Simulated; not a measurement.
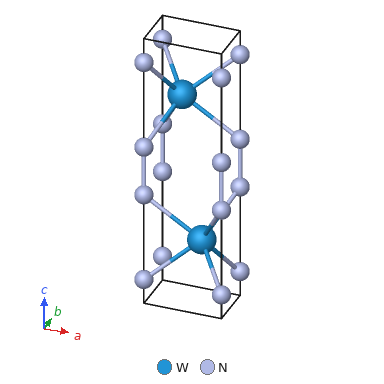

System: WN₂, space group P6_3/mmc (No. 194). The picture shows the cell.

Starting cell:
```
CELL_PARAMETERS angstrom
2.90152 0.00000 0.00000
-1.45076 2.51279 0.00000
0.00000 0.00000 7.73960
ATOMIC_POSITIONS crystal
W 0.33333 0.66667 0.75000
W 0.66667 0.33333 0.25000
N 0.00000 0.00000 0.90987
N 0.00000 0.00000 0.09013
N 0.00000 0.00000 0.40987
N 0.00000 0.00000 0.59013
```

Calculation: deformation of a crystal at fixed volume, lengths along the axis scaled against those across it, fractional coordinates fixed, by plane-wave density functional theory with PAW datasets, free energies less that of the undisturbed cell, pressure positive in compression; scalar-relativistic. Level: PBEsol, no spin polarisation.

```csv
setting,value
wave cutoff,420 eV
k mesh,12×12×4
occupations,Gaussian
smearing width,0.05 eV
k shift,"(0, 0, 0) (mesh steps)"
start,relaxed
path,axial
axis direction,"(0, 0, 1) (Cartesian unit vector)"
```

Describe the result: the energy change, pressure and gap on the k mesh against relative axial ratio. The relative axial ratio takes the values 0.80, 0.85, 0.92, 0.96, 1.00, 1.05, 1.10, 1.20, 1.30.

The energy change is 738 meV/atom at relative axial ratio 0.80 and 920 meV/atom at 1.30; the lowest computed point is at relative axial ratio 1.00 (0 meV/atom), in a single well. The pressure goes from 32.9 GPa at relative axial ratio 0.80 to −3.0 GPa at 1.30, not monotonically, with a low of −6.7 GPa at 1.20, and changes sign near 1.00. The gap on the k mesh is zero at relative axial ratio 1.20 and 1.30 and open elsewhere, at most 1.424 eV at 0.96.

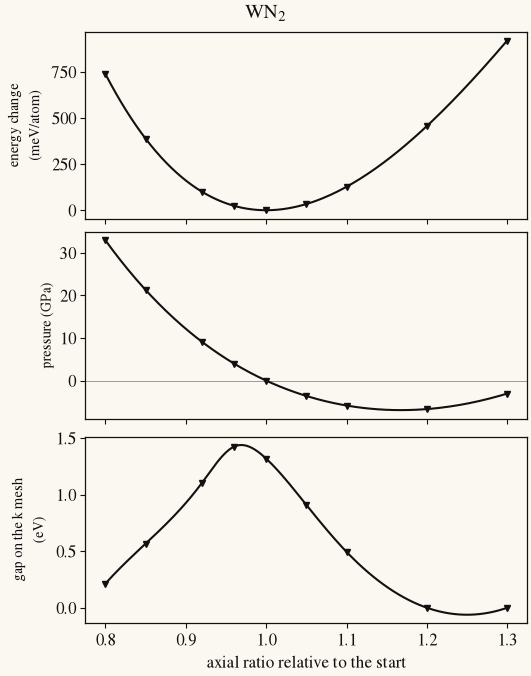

Keep in mind: gap closes along the scan on a mesh chosen for the insulator; the atomic fractions, and in a volume scan the shape, are frozen while scaling, which makes layered, chain and framework solids too stiff.

Run times: 9 of the runs behind this (PBEsol single point; inputs of 6 atoms) took 3.5 to 7.6 s of wall time each (median 4.2 s), on one thread of Intel Xeon Platinum 8375C (Ice Lake). Launch command: `dft run input.yaml --threads 1 --pin off --max-ram 2560MiB --backend cpu --events-out ev --progress --plain --runs-dir out`. The hosts were shared, and the program was a development build.
